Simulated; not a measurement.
# Calculations on InAs and related structures

### Relaxation

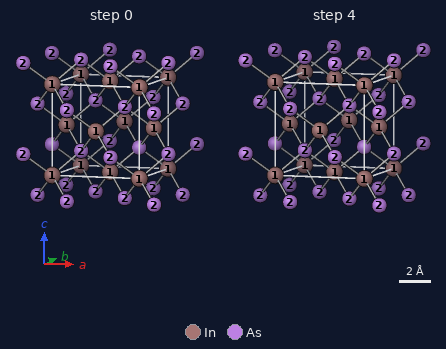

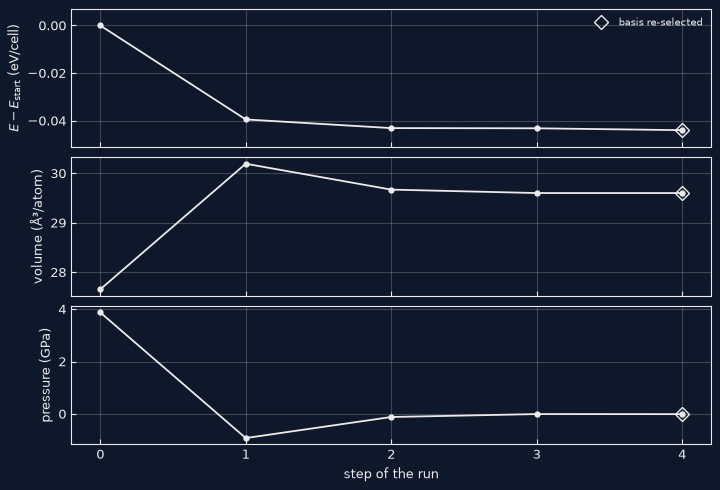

First and last geometry of a relaxation of solid InAs (set up in F-43m), with the history of the run. Style: ball-and-stick. Shown: the conventional cell (4 times the calculation's cell), slightly off an axis. Lengths and directions refer to the drawn axes.

Method: DFT PBE, scalar-relativistic, plane waves, PAW. Set-up: plane-wave cutoff 420 eV; k-point mesh 12 × 12 × 12; occupations gaussian; smearing width 0.1 eV; no spin polarisation; cell and atoms relaxed; force threshold 0.005 eV/Å; at most 80 steps.

Q: Did the run converge, and what did it change?

A: It converged. No atom moves by more than 0.005 Å relative to the cell. The volume changes by +7.0 %, with a = b = c 6.048 → 6.187 Å (+2.3 %). Some distances before and after: In1–As2 2.619 → 2.679 Å. The space group stays F-43m (No. 216). After 3 accepted moves (4 points after the start) the energy has fallen by 44.0 meV per cell of the calculation. All forces vanish by symmetry, so only the cell relaxes. The pressure goes from 3.87 to −0.01 GPa. At 1 point the geometry stayed and the basis and grid were re-selected for the new cell (energy shift of 0.8 meV per cell of the calculation at most each time).

### Relaxation

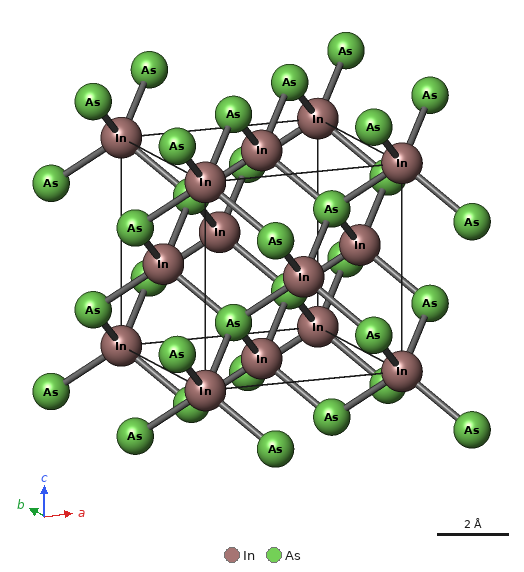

This is the input geometry for a relaxation of a crystal of InAs (set up in F-43m). Style: ball-and-stick. Shown: the conventional cell (4 times the calculation's cell), slightly off an axis. Lengths and directions refer to the drawn axes.

All numbers below come from an electronic-structure code, DFT PBEsol, scalar-relativistic, plane waves, PAW.

Input file:
```yaml
crystal:
  lattice:
    - [0.0, 3.024, 3.024]
    - [3.024, 0.0, 3.024]
    - [3.024, 3.024, 0.0]
  atoms:
    - { symbol: In, position: [0.0, 0.0, 0.0] }
    - { symbol: As, position: [0.75, 0.75, 0.75] }
basis:
  ecutwfc: 420
kpoints:
  mp_grid: { grid: [12, 12, 12] }
hamiltonian:
  xc: pbesol
scf:
  occupations: { method: gaussian, width: 0.1 }
output:
  forces: true
  stress: true
  eigenvalues: true
relax:
  adjacent_minimum: "off"
  f_tol: 0.005
  max_steps: 80
  cell: { stress_tol: 0.05 }
```

Run as
```bash
dft run input.yaml --threads 2 --pin off --max-ram 5120MiB --backend cpu --events-out ev --progress --plain --runs-dir out
```

Where does the relaxation end?

Answer. The energy falls by 1.9 meV per atom in 2 accepted moves (3 points after the start). All forces vanish by symmetry, so only the cell relaxes. The pressure goes from 1.12 to −0.01 GPa. The SCF was repeated once at an unchanged geometry on a basis and grid sized afresh for the cell, which shifted the energy by 0.1 meV per atom at most. No atom moves by more than 0.005 Å relative to the cell. The volume changes by +2.0 %, with a = b = c 6.048 → 6.087 Å (+0.7 %). Near-neighbour distances that change, for instance: In1–As2 2.619 → 2.636 Å. The space group stays F-43m (No. 216). Cost: 11 s on 2 threads of Arm Neoverse V2 (shared host), peak memory 0.4 GiB.

### A change

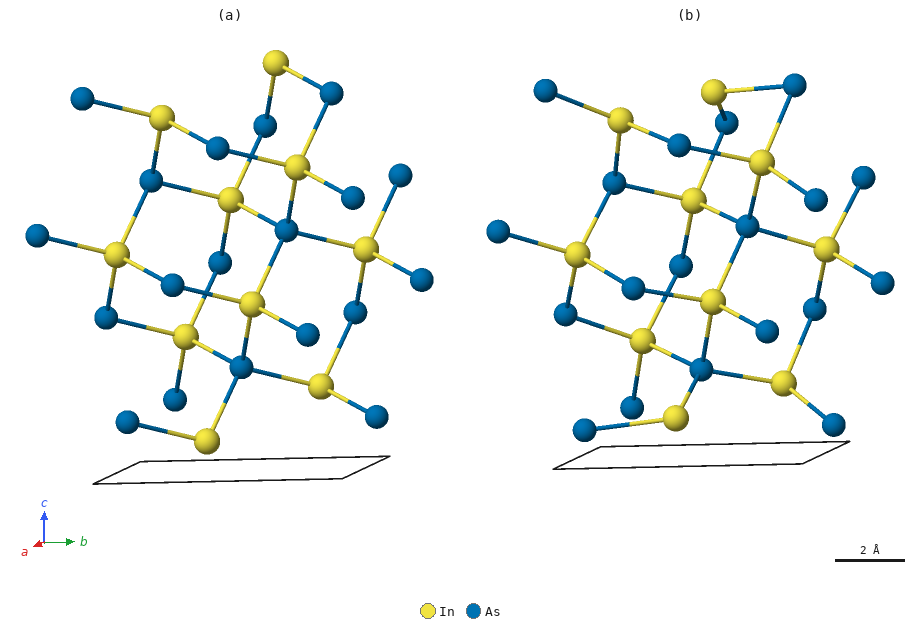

Left: a (2 1 0) slab of InAs as cut from the relaxed bulk. Right: the same structure after one change, at the same scale. A ball-and-stick model of the cell of the calculation, outlined in the plane, without the vacuum, seen slightly off an axis.

Method: DFT PBEsol, scalar-relativistic, plane waves, PAW. (plane-wave cutoff 420 eV; occupations gaussian; smearing width 0.1 eV; no spin polarisation) The k-mesh is chosen for each cell (6×5×25, 6×5×1).

The atoms of the slab are relaxed at the bulk's in-plane cell.

How do the computed properties respond?

Answer. The slab isn't stoichiometric; relaxing it gains 0.342 J/m². The top spacing, between the In and As planes, goes from 0.68 to -0.34 Å (−150.7 %), the bottom one (In to As) from 0.68 to -0.35 Å (−150.9 %). The lattice vectors keep their values. The largest moves relative to the layer's centre, 1.24 Å, are those of In atoms. Largest moves by element: In 1.24 Å, As 0.26 Å. Some distances before and after: As–In 2.636 → 2.621 to 2.720 Å.
